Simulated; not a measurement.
## ZnS: 5 runs along one coordinate

System: ZnS (Cm, 2 atoms in the cell).
Method: DFT r2SCAN, scalar-relativistic, plane waves, PAW, no spin polarisation.

The 5 runs differ only in the geometry, by a shift of atoms along one path in a fixed cell. The shift s is measured from run 3: Zn1 moves along the Cartesian direction (0.00, 0.00, 1.00). The structure derives from an entry of the Crystallography Open Database.

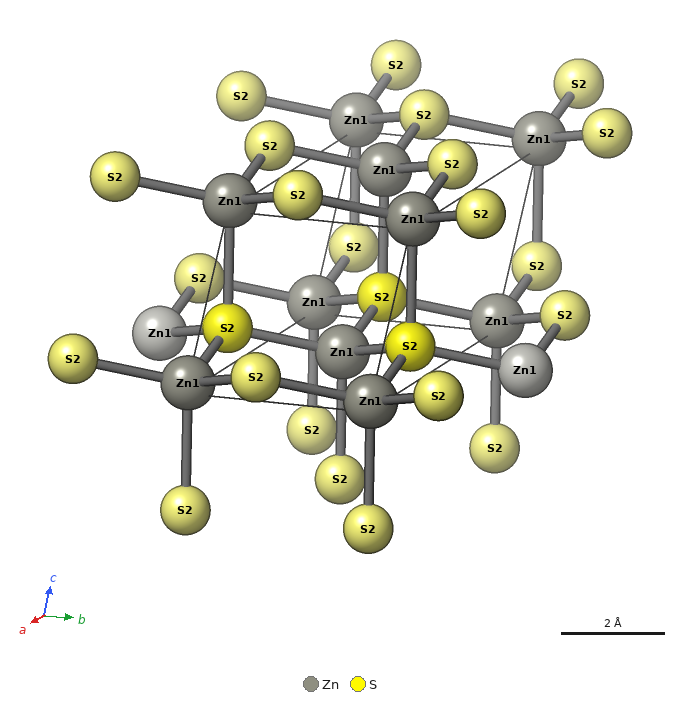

Figure 1. The structure of run 3 (ball-and-stick view of the cell 2 times as large as that of the calculation, set on its symmetry axes, seen slightly off an axis; neighbours outside the cell are drawn fainter; atoms are numbered from 1 in the order of the input).

### Input of run 3
```yaml
crystal:
  lattice:
    - [0.0, 2.70465, 2.70465]
    - [2.70465, 0.0, 2.70465]
    - [2.70465, 2.70465, 0.0]
  atoms:
    - { symbol: Zn, position: [0.0, 0.0, -0.0588242567] }
    - { symbol: S, position: [0.75, 0.75, 0.75] }
basis:
  ecutwfc: 500
kpoints:
  mp_grid: { grid: [8, 8, 8] }
hamiltonian:
  xc: r2scan
scf:
  occupations: { method: gaussian, width: 0.05 }
output:
  forces: true
  stress: true
  eigenvalues: true
```

Command:
```bash
dft run input.yaml --threads 1 --pin off --max-ram 2560MiB --backend cpu --events-out ev --progress --plain --runs-dir out
```

Lattice vectors (Å) and fractional positions of run 3:
```
   0.000000    2.704650    2.704650
   2.704650    0.000000    2.704650
   2.704650    2.704650    0.000000
Zn -0.000000  0.000000 -0.058824
S   0.750000  0.750000  0.750000
```

Run 2 differs from it as follows:
```diff
-    - { symbol: Zn, position: [0.0, 0.0, -0.0588242567] }
+    - { symbol: Zn, position: [-0.0415950308, -0.0415950308, -0.0172292259] }
```

### Results, with one run withheld

```tsv
run	shift s of Zn1 (Å)	free energy per atom, from the lowest run given (meV)	pressure (GPa)	gap on the mesh (eV)	force along the path (eV/Å)
1	−0.4500	481.96	11.13	2.52	3.560
2	−0.2250	?	?	?	?
3	0.0000	0.00	0.89	2.57	0.598
4	0.2250	17.02	1.33	2.62	−0.862
5	0.4500	181.31	5.10	2.62	−1.987
```

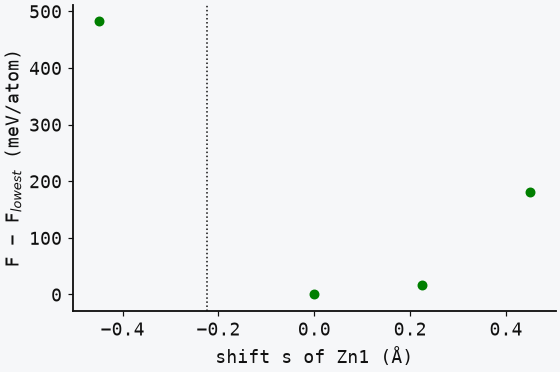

Figure 2. Free energy per atom of the runs given; the dotted line marks run 2.

Fit the runs given and predict run 2.

A quadratic polynomial in the coordinate, fitted to the 4 runs given, misses them by at most 5.39 meV per atom. With x = s − 0.0563, it reads F = −9.4536 − 148.53 x + 1621.1 x² (meV per atom). At run 2 it gives 160.61 meV per atom, and the run itself gives 156.04. The slope of the fit gives a force −dF/ds of 2.121 eV/Å along the path (summed over the atoms that move), and the printed forces give 2.173 eV/Å. The fit has its minimum at s = 0.1021 Å. The gap on the mesh lies between 2.52 eV (run 1) and 2.62 eV (run 4); run 2 has 2.54 eV. These are gaps of this functional on this mesh, which can miss the band edges; they aren't the measured gap.

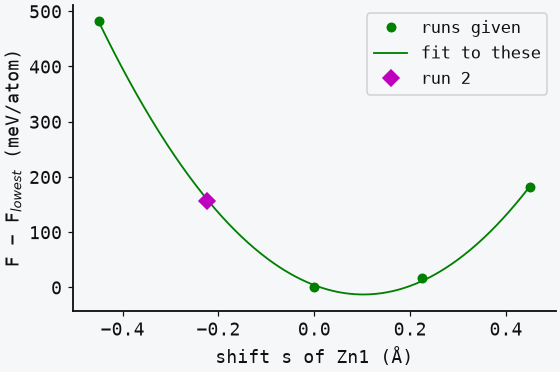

Figure 3. The fit and the withheld run.

### Output, shortened to warnings, some set-up lines, iterations and results (run 2)
```
Basis set: ecut = 500 eV, 965 PW (Γ), exchange–correlation on 120×120×120 points (64 copies of the dense FFT grid, shifted against one another)
Symmetry: 2 space group operations
k-points: 150 of 512 (time reversal used)
Initial density: superposition of atomic densities (neutral atoms: chi_scale 0, normalization atom), corrected by the library's trained network
[...]
SCF iter   1: F=—  HF=-4232.988382 eV  |F-HF|=—  |Δ(HF+E_count)|=         —  Δρ=1.55e-2  dr2=4.64e-2  dr2_τ=9.36e-3  ethr=1.77e-3  ⟨swp⟩=5.9  Hψ=12577  notcnv=0
SCF iter   2: F=—  HF=-4232.991988 eV  |F-HF|=—  |Δ(HF+E_count)|=   3.61e-3  Δρ=4.61e-3  dr2=8.22e-3  dr2_τ=3.28e-4  ethr=2.58e-4  ⟨swp⟩=2.8  Hψ=5188  notcnv=0
SCF iter   3: F=—  HF=-4232.986858 eV  |F-HF|=—  |Δ(HF+E_count)|=   5.13e-3  Δρ=2.95e-3  dr2=1.42e-3  dr2_τ=9.34e-6  ethr=4.56e-5  ⟨swp⟩=2.0  Hψ=3750  notcnv=0
SCF iter   4: F=—  HF=-4232.987070 eV  |F-HF|=—  |Δ(HF+E_count)|=   2.12e-4  Δρ=1.89e-4  dr2=1.97e-5  dr2_τ=1.01e-6  ethr=7.91e-6  ⟨swp⟩=2.0  Hψ=4189  notcnv=0
SCF iter   5: F=—  HF=-4232.987066 eV  |F-HF|=—  |Δ(HF+E_count)|=   3.36e-6  Δρ=4.86e-5  dr2=7.05e-7  dr2_τ=5.57e-8  ethr=1.09e-7  ⟨swp⟩=2.0  Hψ=2931  notcnv=0
SCF iter   6: F=-4232.987067 eV  HF=-4232.987067 eV  |F-HF|=2.16e-8  |Δ(HF+E_count)|=   3.20e-7  Δρ=1.34e-5  dr2=5.09e-8  dr2_τ=2.91e-9  ethr=5.56e-10  ⟨swp⟩=6.0  Hψ=10282  …
SCF 1 converged in 6 iterations: F = -4232.987067 eV  dr2 = 5.09e-8
SCF converged after 6 iterations
Free energy (F): -4232.987067 eV
Harris-Foulkes:  -4232.987067 eV  (|F-HF|=2.16e-8)
Internal energy: -4232.987067 eV  (E = F + TS)
E sigma→0 (E₀):  -4232.987067 eV
Fermi energy:    6.896054 eV
--- Per-component energies (eV) ---
  E_band       = -5.804457
  E_kinetic    = 238.301180
  E_local      = -2060.711662  (includes V_loc(G=0)·N_el)
  E_nonlocal   = 646.131414
  E_hartree    = 863.231076
  E_xc         = -216.164938
  E_vxc        = -148.762734  (∫ρ·V_xc dr)
  E_paw        = -2459.137581  (= ΣΔE_a)
  E_vpaw       = -414.613352  (= ΣTr[D̂ρ^β])
  E_aug_tail   = -0.000059  (compensation charges beyond the density's cutoff)
  E_vtau       = 7.387312  (kinetic-family band-sum trace: ∫τ·v_τ [+ j·A + Jᵃ·Aᵃ] dr)
  E_ewald      = -1244.344111
  E_core_change = -0.292385  (= ΣΔE_core)
  E_smearing   = -0.000000  (= −TS)
  E_closure    = -0.000000  (closes the sum)
  Σ components = -4232.987067   (vs F -4232.987067, Δ=0.00e0)
--- Forces (eV/Å), atoms counted from 1 ---
  atom   1  Zn     2.09606596     2.09606596     2.17261145
  atom   2  S     -2.09609998    -2.09609998    -2.17264569
  max |Σ_I F_I| component: 3.42e-5 eV/Å
--- Stress (GPa, compression-positive) ---
        4.611960       8.570335       7.797222
        8.570335       4.611960       7.797222
        7.797222       7.797222       3.547831
  P = ⅓ Tr σ = 4.2573 GPa (42.573 kbar)
```

Run times: 5 timed runs behind this (r2SCAN single point; inputs of 2 atoms) took 19 to 20 s of wall time each (median 20 s), on one thread of Arm Neoverse V1. The hosts were shared with other jobs. The program was a development build.
